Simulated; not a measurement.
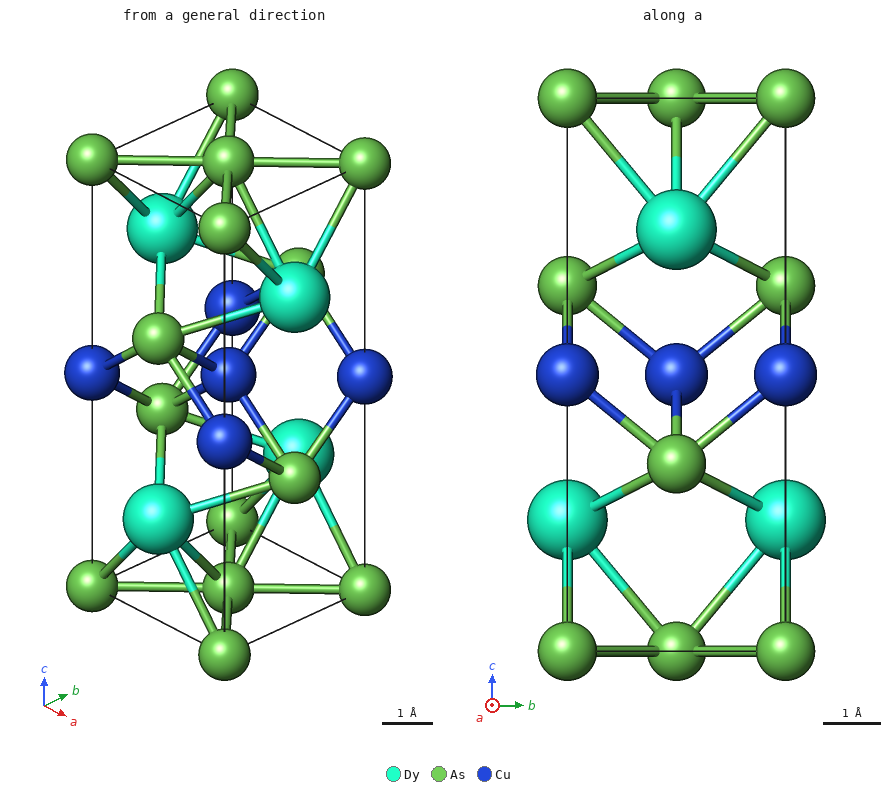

A ball-and-stick rendering, viewed from a general direction and along the a axis. Atoms at the boundary of the conventional unit cell (the box) are drawn once for each face, edge or corner they touch.

Contacts drawn as bonds: As–As up to 2.76 Å, As–Cu up to 3.16 Å, As–Dy up to 3.76 Å (cut-off distances).

### Formula?

DyCuAs$_{2}$. The cell holds 2 Dy, 2 Cu, 4 As, counting shared atoms by their share.

### Which Bravais lattice does it have?

Primitive tetragonal.

### Which space group does it belong to?

P4/nmm (No. 129), with Dy on 2c, As on 2a, As on 2c and Cu on 2b.

Its origin is a measured structure from the Crystallography Open Database. It was run through an electronic-structure code as a DFT input.

Time and hardware: the run behind this (8 atoms in its input) took 22 s (wall time) on 2 threads (processor not recorded). The program was a development build.
